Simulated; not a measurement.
## Single-point calculation of C6H

C6H (slab, 14 atoms in the cell), computed with DFT LDA, scalar-relativistic, plane waves, PAW, PAW set soft_1, no spin polarisation.

The structure derives from a Materials Project entry. Figures and captions count atoms from 1; the log counts them from 0 in places.

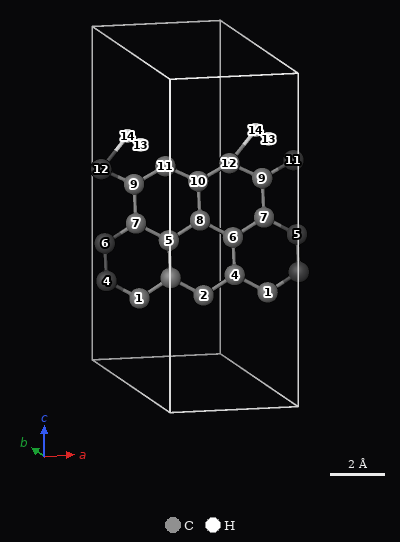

Fig. 1: The structure (ball-and-stick view of the cell of the calculation, with the vacuum cut short, seen slightly off an axis; neighbours outside the cell are drawn fainter; atoms are numbered from 1 in the order of the input).

Input file
```yaml
crystal:
  lattice:
    - [4.8889075235, 0.0, 0.0]
    - [-1.2222268809, 8.7842777898, 0.0]
    - [0.0, 0.0, 22.747299925]
  atoms:
    - { symbol: C, position: [0.0193593843, 0.077437537, 0.1758450459] }
    - { symbol: C, position: [0.5193593842, 0.077437537, 0.1758450459] }
    - { symbol: C, position: [0.2741992303, 0.0967969212, 0.2059521363] }
    - { symbol: C, position: [0.7741992303, 0.0967969212, 0.2059521363] }
    - { symbol: C, position: [0.2838789224, 0.1355156897, 0.2661663168] }
    - { symbol: C, position: [0.7838789224, 0.1355156897, 0.2661663168] }
    - { symbol: C, position: [0.0386178296, 0.1544718076, 0.2954947895] }
    - { symbol: C, position: [0.5386178296, 0.1544718076, 0.2954947895] }
    - { symbol: C, position: [0.0488209147, 0.1952857701, 0.3583563417] }
    - { symbol: C, position: [0.5488209147, 0.1952857701, 0.3583563417] }
    - { symbol: C, position: [0.303107991, 0.212432538, 0.3845423393] }
    - { symbol: C, position: [0.803107991, 0.212432538, 0.3845423393] }
    - { symbol: H, position: [0.0488209147, 0.1110024814, 0.4324601143] }
    - { symbol: H, position: [0.0488209147, 0.2795690587, 0.4324601143] }
basis:
  ecutwfc: 420
kpoints:
  mp_grid: { grid: [6, 3, 1] }
hamiltonian:
  xc: lda
  pseudopotentials: { kind: paw, paw: { folder: soft_1 } }
scf:
  occupations: { method: gaussian, width: 0.1 }
output:
  forces: true
  eigenvalues: true
  write_density: true
  write_potential: true
  elf: true
  volumetric_format: npy
efield:
  axis: 3
  dipole_correction: true
  ramp_width: 0.04
```

Launch command:
```bash
dft run input.yaml --threads 1 --pin off --max-ram 3072MiB --backend cpu --events-out ev --progress --plain --runs-dir out
```

The program's output
```
Warning: [file] the record states the generating functional pbe (its physics header spells it `PBE`), which answers neither for hamiltonian.xc's functional nor for the lda family's — results may be inconsistent (PPs are generated against a specific XC)
Warning: [file] the record states the generating functional pbe (its physics header spells it `PBE`), which answers neither for hamiltonian.xc's functional nor for the lda family's — results may be inconsistent (PPs are generated against a specific XC)
Engine: dft, aarch64-unknown-linux-gnu
Pseudopotentials: kind: paw
Pseudopotential: C, paw, valence charge 4, recommended cutoff 420 eV (normal), [file]
Pseudopotential: H, paw, valence charge 1, recommended cutoff 420 eV (normal), [file]
Functional definition: SPW92
  exchange = slater_x
  correlation = pw_c
Crystal: 14 atoms, lattice volume = 976.895 Å³
Basis set: ecut = 420 eV, 19053 PW (Γ)
Bands: 39, of which v1, the nominal top of the filled ones, is band 25 counted from 1 (24 counted from 0)
Symmetry: 1 space group operations
Space group: P1 (ITA 1), of the structure as read, at distance tolerance 9.9e-5 Å
k-points: 10 of 18 (time reversal used)
Non-local potential: C, projectors of the file, l = 0: 2, l = 1: 2, l = 2: 1
Non-local potential: H, projectors of the file, l = 0: 2, l = 1: 1
PAW form: soft (Blöchl's): semilocal exchange-correlation on the pseudo side does not see the compensation charge
PAW frozen core: C, regenerated for the run's functional, and the local potential with it (the file was generated under x = pbe(κ = 0.804, μ = 0.2195149727645171), c = pbe(β = 0.06672455060314922))
PAW one-centre angular grid: C, 110 points (default); XC on 64 Gauss nodes
PAW one-centre angular grid: H, 110 points (default); XC on 64 Gauss nodes
Initial wavefunctions: pseudopotential atomic-orbital guess
Functional: x = slater, c = lda
SCF iter   1: F=—  HF=-2940.724486 eV  |F-HF|=—  |Δ(HF+E_count)|=         —  Δρ=4.66e-2  dr2=2.38e1  ethr=3.10e-3  p=0.000 e·Å  D=2.59e-7 V/Å  ΔV_dip=-0.00 eV  dr2_dipole=8.16e-1  V_vac-E_F(+/−)=8.84/8.84 eV  ⟨swp⟩=9.5  Hψ=2382  notcnv=0  defer=31
efield: sawtooth ramp at fractional position 0.7842 (placed from the atoms, in the widest stretch of the axis that holds none; the zero of the levels goes with the place), width 0.0400; the density the first Hamiltonian is built on has a dipole p = 0.000 e·Å; the dipole correction subtracts the counter field D = 2.59e-7 V/Å, which shifts the + side's vacuum level by -0.00 eV against the − side's; the planar-averaged density in the ramp window peaks in size at 8.8e-7 e/Å³
preconditioner: auto → LDOS  [metal: Δε(μ)=0.008 eV  Ē_g=13.337 eV  σ=0.100 eV  W_gap=0.05  n_scr=86 (ndim 8)  ℏωp=8.0 eV  f_vac=0.781  D(μ)=14.13/eV (n_scr^D=72)  β→1.0]
SCF iter   2: F=—  HF=-2934.913678 eV  |F-HF|=—  |Δ(HF+E_count)|=    5.81e0  Δρ=3.84e-2  dr2=6.39e1  ethr=3.10e-3  p=1.224 e·Å  D=2.27e-1 V/Å  ΔV_dip=-5.16 eV  dr2_dipole=1.75e1  V_vac-E_F(+/−)=2.62/7.78 eV  ⟨swp⟩=6.5  Hψ=1299  notcnv=0  defer=60  recentre
SCF iter   3: F=—  HF=-2932.313242 eV  |F-HF|=—  |Δ(HF+E_count)|=    2.60e0  Δρ=1.35e-2  dr2=3.87e0  ethr=3.10e-3  p=0.165 e·Å  D=3.06e-2 V/Å  ΔV_dip=-0.70 eV  dr2_dipole=5.75e-1  V_vac-E_F(+/−)=6.50/7.19 eV  ⟨swp⟩=3.7  Hψ=884  notcnv=0  defer=68
SCF iter   4: F=—  HF=-2931.701457 eV  |F-HF|=—  |Δ(HF+E_count)|=   6.12e-1  Δρ=4.88e-3  dr2=4.39e-1  ethr=3.10e-3  p=0.312 e·Å  D=5.78e-2 V/Å  ΔV_dip=-1.31 eV  dr2_dipole=1.82e-2  V_vac-E_F(+/−)=5.46/6.78 eV  ⟨swp⟩=3.0  Hψ=768  notcnv=0  defer=77
SCF iter   5: F=—  HF=-2931.648017 eV  |F-HF|=—  |Δ(HF+E_count)|=   5.34e-2  Δρ=1.68e-3  dr2=9.36e-2  ethr=8.78e-4  p=0.318 e·Å  D=5.89e-2 V/Å  ΔV_dip=-1.34 eV  dr2_dipole=6.11e-3  V_vac-E_F(+/−)=5.24/6.57 eV  ⟨swp⟩=2.1  Hψ=360  notcnv=0  defer=77
SCF iter   6: F=—  HF=-2931.643602 eV  |F-HF|=—  |Δ(HF+E_count)|=   4.41e-3  Δρ=2.33e-3  dr2=1.77e-1  ethr=1.87e-4  p=0.318 e·Å  D=5.88e-2 V/Å  ΔV_dip=-1.34 eV  dr2_dipole=3.20e-2  V_vac-E_F(+/−)=5.08/6.42 eV  ⟨swp⟩=2.4  Hψ=495  notcnv=0  defer=77
SCF iter   7: F=—  HF=-2931.638321 eV  |F-HF|=—  |Δ(HF+E_count)|=   5.28e-3  Δρ=1.27e-3  dr2=4.94e-2  ethr=1.87e-4  p=0.306 e·Å  D=5.66e-2 V/Å  ΔV_dip=-1.29 eV  dr2_dipole=1.00e-2  V_vac-E_F(+/−)=5.04/6.33 eV  ⟨swp⟩=1.3  Hψ=430  notcnv=0  defer=73
SCF iter   8: F=—  HF=-2931.636697 eV  |F-HF|=—  |Δ(HF+E_count)|=   1.62e-3  Δρ=4.39e-4  dr2=3.29e-3  ethr=9.88e-5  p=0.291 e·Å  D=5.39e-2 V/Å  ΔV_dip=-1.23 eV  dr2_dipole=5.83e-4  V_vac-E_F(+/−)=5.02/6.25 eV  ⟨swp⟩=1.0  Hψ=308  notcnv=0  defer=73
SCF iter   9: F=—  HF=-2931.636610 eV  |F-HF|=—  |Δ(HF+E_count)|=   8.63e-5  Δρ=2.57e-4  dr2=7.83e-4  ethr=6.58e-6  p=0.282 e·Å  D=5.23e-2 V/Å  ΔV_dip=-1.19 eV  dr2_dipole=1.58e-5  V_vac-E_F(+/−)=5.04/6.23 eV  ⟨swp⟩=2.0  Hψ=447  notcnv=0  defer=73
SCF iter  10: F=—  HF=-2931.636544 eV  |F-HF|=—  |Δ(HF+E_count)|=   6.66e-5  Δρ=1.05e-4  dr2=1.27e-4  ethr=1.57e-6  p=0.278 e·Å  D=5.14e-2 V/Å  ΔV_dip=-1.17 eV  dr2_dipole=1.93e-6  V_vac-E_F(+/−)=5.05/6.22 eV  ⟨swp⟩=2.4  Hψ=544  notcnv=0  defer=73
SCF iter  11: F=—  HF=-2931.636585 eV  |F-HF|=—  |Δ(HF+E_count)|=   4.14e-5  Δρ=7.27e-5  dr2=9.33e-5  ethr=2.55e-7  p=0.277 e·Å  D=5.14e-2 V/Å  ΔV_dip=-1.17 eV  dr2_dipole=8.33e-6  V_vac-E_F(+/−)=5.06/6.23 eV  ⟨swp⟩=2.8  Hψ=581  notcnv=0  defer=73
SCF iter  12: F=—  HF=-2931.636585 eV  |F-HF|=—  |Δ(HF+E_count)|=   1.76e-7  Δρ=2.19e-5  dr2=6.34e-6  ethr=1.87e-7  p=0.278 e·Å  D=5.14e-2 V/Å  ΔV_dip=-1.17 eV  dr2_dipole=5.66e-8  V_vac-E_F(+/−)=5.06/6.23 eV  ⟨swp⟩=1.0  Hψ=337  notcnv=0  defer=73
SCF iter  13: F=—  HF=-2931.636589 eV  |F-HF|=—  |Δ(HF+E_count)|=   3.52e-6  Δρ=7.21e-6  dr2=6.11e-7  ethr=1.27e-8  p=0.278 e·Å  D=5.15e-2 V/Å  ΔV_dip=-1.17 eV  dr2_dipole=3.87e-8  V_vac-E_F(+/−)=5.06/6.23 eV  ⟨swp⟩=2.7  Hψ=506  notcnv=0  defer=73
SCF iter  14: F=—  HF=-2931.636590 eV  |F-HF|=—  |Δ(HF+E_count)|=   1.06e-6  Δρ=4.49e-6  dr2=3.14e-7  ethr=1.22e-9  p=0.278 e·Å  D=5.16e-2 V/Å  ΔV_dip=-1.17 eV  dr2_dipole=1.50e-13  V_vac-E_F(+/−)=5.06/6.23 eV  ⟨swp⟩=2.9  Hψ=523  notcnv=0  defer=73
SCF iter  15: F=-2931.636590 eV  HF=-2931.636590 eV  |F-HF|=6.16e-8  |Δ(HF+E_count)|=   3.28e-7  Δρ=1.86e-6  dr2=5.36e-8  ethr=2.00e-10  p=0.279 e·Å  D=5.16e-2 V/Å  ΔV_dip=-1.17 eV  dr2_dipole=2.71e-9  V_vac-E_F(+/−)=5.06/6.23 eV  ⟨swp⟩=31.4  Hψ=4843  notcnv=0
SCF 1 converged in 15 iterations: F = -2931.636590 eV  dr2 = 5.36e-8
  greatest PAW one-centre occupation: 0.691 electrons in one spin orbital (limit 2), on the C atom at site 0 (counted from 0), in its partial waves of l = 0
```

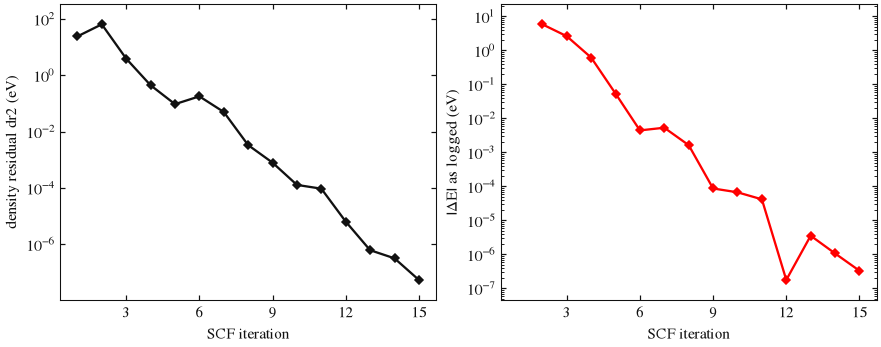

Fig. 2: Convergence of the self-consistent field: density residual dr2 and size of the energy change against the SCF iteration. The residual comes down, with one marked jump up, by a factor of about 2.5, at step 2.

```
WARN: The output density's exchange-correlation potential varies sharply where the density is thin. Do not read a vacuum level from v_tot or v_xc, or from such a field of the output density. On a cell that repeats whose density bears no net charge and no dipole along the vacuum's axis use v_es (v_loc + v_h of the components); under efield.dipole_correction with no amplitude use v_es + v_field, which holds any external_charges[].barrier, or the levels of the report's work_function block, which leave it out; under a non-zero efield.amplitude the vacuum is tilted and has no level; on a cell that repeats and bears such a dipole with no correction it is tilted too, and efield.dipole_correction with no amplitude gives each side of its ramp a level where efield: is served; in a cell that repeats whose density bears a net charge (total_charge, or a fill off its count) it is curved and has none; of a slab under crystal.periodic whose density bears no net charge use v_es, which has a level on each side, short of where the two are joined; of another it falls or rises all the way out and has none; of a slab beside external_charges read slab_vacuum_level instead, which it has where they leave it neutral. The grid or the basis barely resolves most such structure, and the values can differ between equally converged runs; as a rule a tighter scf.convergence.dr2_threshold does not remove it. Where the density itself ripples (under the LDA too) a higher basis.ecutwfc lessens it. The files hold the spikes' plane waves up to the density's cutoff. Files: v_tot_of_output_density and the like, and their columns of v_z.tsv (output.write_potential); v_xc_of_output_density and the like, and their columns of v_comp_z.tsv (output.write_potential_components). Measured: with its Gaussian average of σ = 0.25 Å subtracted twice, the exchange-correlation potential is over 0.1 eV at 1189 of the grid points where the equally averaged density (valence and model cores) is under 1e-3 e/Å³, and 0.347 eV at the most among them, at an averaged density of 2.2e-5 e/Å³. The input density's (outcome.potential() and, of a run that writes arrays, v_tot and v_xc) is over 0.1 eV, so measured, at 1214 points of its own thin density, 0.348 eV at the most. See output.write_potential in the manual, Limitations
SCF converged after 15 iterations
Free energy (F): -2931.636590 eV
Harris-Foulkes:  -2931.636590 eV  (|F-HF|=6.16e-8)
Internal energy: -2931.556248 eV  (E = F + TS)
E sigma→0 (E₀):  -2931.596419 eV
Entropy (-TS):   -0.080343 eV (-5.739 meV/atom)
Fermi energy:    -4.180057 eV
Dipole field:    D = 0.051639 V/Å  (p = 0.278781 e·Å, saw-weighted, corrected)
Work function:   Φ+ = 5.0569 eV   Φ− = 6.2316 eV
Levels:          The Fermi level and band energies are counted from a zero that moves with the ramp; work functions are not
--- Per-component energies (eV) ---
  E_band       = -611.221415
  E_kinetic    = 1068.874871
  E_local      = -16643.002043  (includes V_loc(G=0)·N_el)
  E_nonlocal   = 300.328701
  E_hartree    = 7732.464800
  E_xc         = -565.676223
  E_vxc        = -699.911230  (∫ρ·V_xc dr)
  E_paw        = -1110.908334  (= ΣΔE_a)
  E_vpaw       = -103.450409  (= ΣTr[D̂ρ^β])
  E_aug_tail   = -0.001044  (compensation charges beyond the density's cutoff)
  E_efield     = 0.007198  (sawtooth field / dipole correction)
  E_vefield    = 1.015021  (∫n·V_field dr)
  E_ewald      = 6285.601837
  E_core_change = 0.753990  (= ΣΔE_core)
  E_smearing   = -0.080343  (= −TS)
  E_closure    = -0.000000  (closes the sum)
  Σ components = -2931.636590   (vs F -2931.636590, Δ=0.00e0)
--- Forces (eV/Å), atoms counted from 1 ---
  atom   1  C      0.00364661     0.46082945     2.11360950
  atom   2  C      0.00937020     0.59389673     2.03194385
  atom   3  C      0.03496241    -0.83577062    -3.31331750
  atom   4  C     -0.05043604    -0.91226938    -3.37381896
  atom   5  C      0.06940789     0.18587572     0.96462408
  atom   6  C     -0.05399336     0.27239994     1.01335591
  atom   7  C      0.00260753     0.58389545     0.73391460
  atom   8  C     -0.00396562     0.27437886     0.68718205
  atom   9  C     -0.11001213    -1.20870440    -4.97342110
  atom  10  C      0.17480715    -0.37963236    -1.21713845
  atom  11  C     -1.58497922    -0.74610526     3.00566358
  atom  12  C      1.76359479     0.85200223     2.99005606
  atom  13  H      1.25189932     2.17101982    -0.42571215
  atom  14  H     -1.50692217    -1.31198865    -0.23644266
  max |Σ_I F_I| component: 4.99e-4 eV/Å
--- Band table (eV; the first three rows and the last of 10) ---
  k-point 0: bands = ["-22.9098", "-21.3611", "-18.9800", "-18.6714", "-18.6250", "-17.1376", "-17.0847", "-15.2388", "-15.0055", "-14.6709", "-11.7157", "-11.4538", "-11.2288", "-10.7551", "-10.2860", "-9.7655", "-9.1156", "-7.6144", "-7.5062", "-7.0471", "-6.4667", "-6.4249", "-5.5323", "-4.4346", "-4.1964", "-4.1146", "-3.5361", "-3.1789", "-1.6647", "-1.3941", "-0.8998", "-0.2579", "0.2352", "0.6686", "1.2035", "1.7044", "2.0082", "2.0832", "2.5403"]
  k-point 1: bands = ["-22.9099", "-21.3611", "-18.9800", "-18.6714", "-18.6250", "-17.1376", "-17.0847", "-15.2388", "-15.0054", "-14.6710", "-11.7156", "-11.4537", "-11.2289", "-10.7551", "-10.2860", "-9.7656", "-9.1157", "-7.6144", "-7.5062", "-7.0469", "-6.4667", "-6.4249", "-5.5322", "-4.4345", "-4.1961", "-4.1145", "-3.5372", "-3.1806", "-1.6682", "-1.3940", "-0.9006", "-0.1080", "0.3533", "0.8857", "1.1471", "1.4488", "1.6238", "1.9988", "2.1650"]
  k-point 2: bands = ["-22.7879", "-21.2462", "-19.9153", "-18.8467", "-18.4608", "-17.0452", "-16.2651", "-15.7347", "-14.6645", "-13.7674", "-12.2668", "-11.1971", "-11.0257", "-10.7721", "-10.5850", "-9.6529", "-9.5899", "-7.9936", "-7.7250", "-7.3875", "-7.0128", "-6.3828", "-5.4666", "-4.3737", "-4.2074", "-4.1053", "-3.4798", "-2.9462", "-1.5950", "-0.9434", "-0.1942", "-0.0706", "0.2816", "0.8331", "1.3744", "1.8740", "2.1605", "2.2048", "2.6328"]
  k-point 9: bands = ["-21.8581", "-21.7791", "-20.4300", "-20.1676", "-18.0462", "-17.8081", "-14.3335", "-14.1734", "-13.6308", "-13.1853", "-12.4441", "-12.3708", "-11.0948", "-10.7520", "-10.4484", "-10.1535", "-10.0201", "-9.7719", "-8.6783", "-8.1424", "-7.0868", "-6.2641", "-5.9979", "-5.0732", "-4.2243", "-4.2059", "-2.7527", "-1.3461", "-1.2456", "-0.6197", "1.1969", "1.3077", "1.5448", "1.8868", "2.2092", "2.2705", "2.5661", "2.7818", "2.8546"]
```

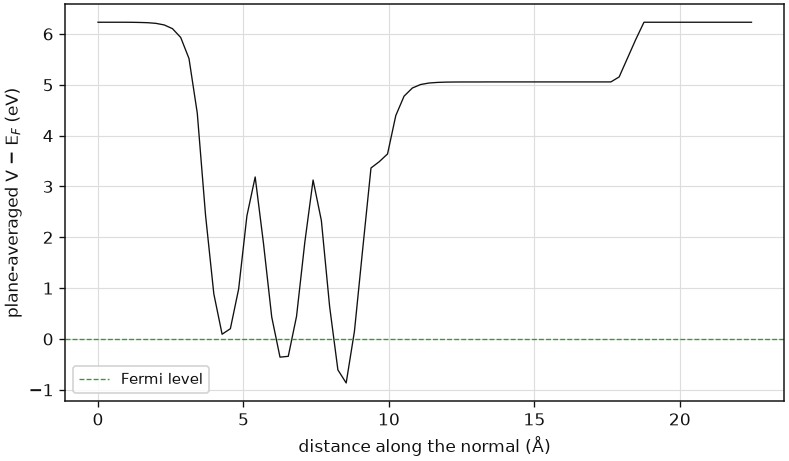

Fig. 3: Plane average of the electrostatic potential energy of an electron across the cell, from the Fermi level. The vacuum level lies 5.06 eV above the Fermi level on the upper side and 6.23 eV on the lower.

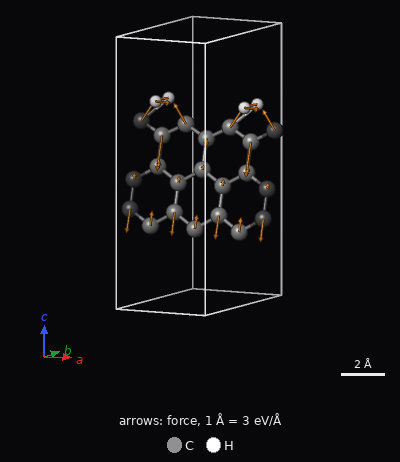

Fig. 4: Forces on the atoms as orange arrows (ball-and-stick view of the cell of the calculation, with the vacuum cut short, seen slightly off an axis; neighbours outside the cell are drawn fainter). The largest act on C9 (5.12 eV/Å); C12 (3.57 eV/Å); C4 (3.50 eV/Å); C11 (3.48 eV/Å), among others. Atoms are counted from 1 in the order of the input and aren't labelled in the picture. The geometry is not a stationary point of this energy.

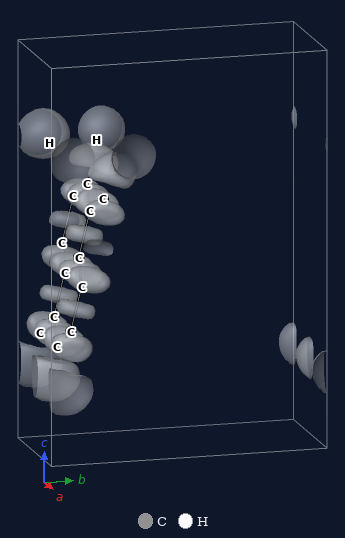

Fig. 5: Isosurface of the ELF at 0.8 (grey), seen slightly off an axis. Core shells and regions of very low density are left out. Sticks mark near contacts. Counts are for one cell; the picture repeats the cell along the surface.  Values along some short contacts: C–C (1.37 Å): the ELF peaks at about 0.95 between the atoms, which marks a shared electron pair. In a PAW calculation such maps are meaningful between the atoms, not at the nuclei.

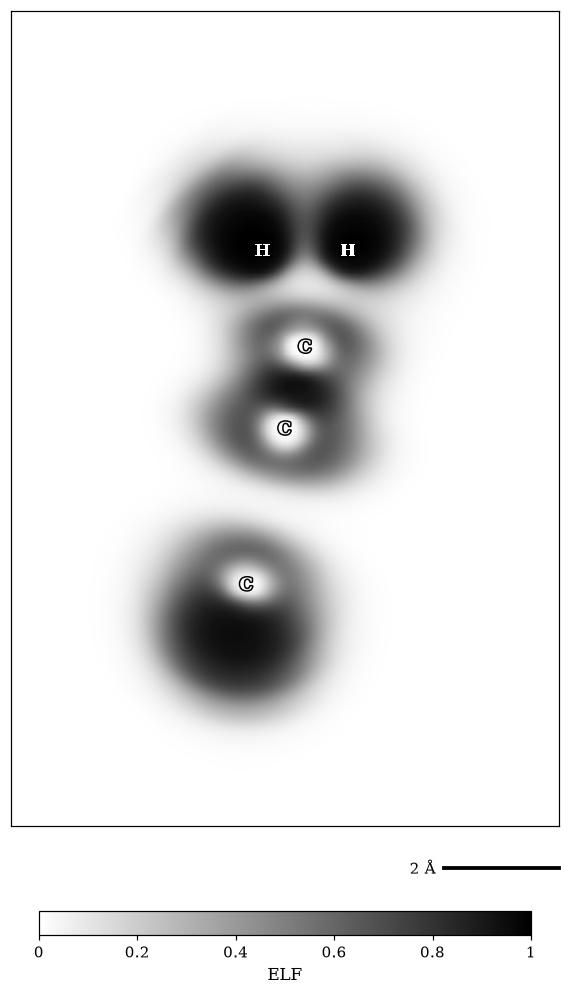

Fig. 6: Electron localisation function on the (100) plane of the calculation cell, a cut from vacuum to vacuum. C–C (1.47 Å): the ELF peaks at about 0.95 between the atoms, which marks a shared electron pair.

Results in brief

| quantity | value |
| --- | --- |
| outcome | converged |
| electrons treated | 50 |
| free energy | −2931.6366 eV |
| work function, top face | 5.06 eV |
| work function, bottom face | 6.23 eV |
| Fermi energy | −4.180 eV |
| gap on the k-point mesh | none (metallic) |
| work function (upper face) | 5.06 eV |
| largest force (length of the vector) | 5.119 eV/Å |
| hardware | 1 thread of Arm Neoverse N1, 98 GiB of memory available, shared host |
| wall time | 1.9 min |
| peak memory | 0.76 GiB |

Warnings of the run: the PAW datasets were made with another functional; the exchange-correlation potential is rough where the density is thin.
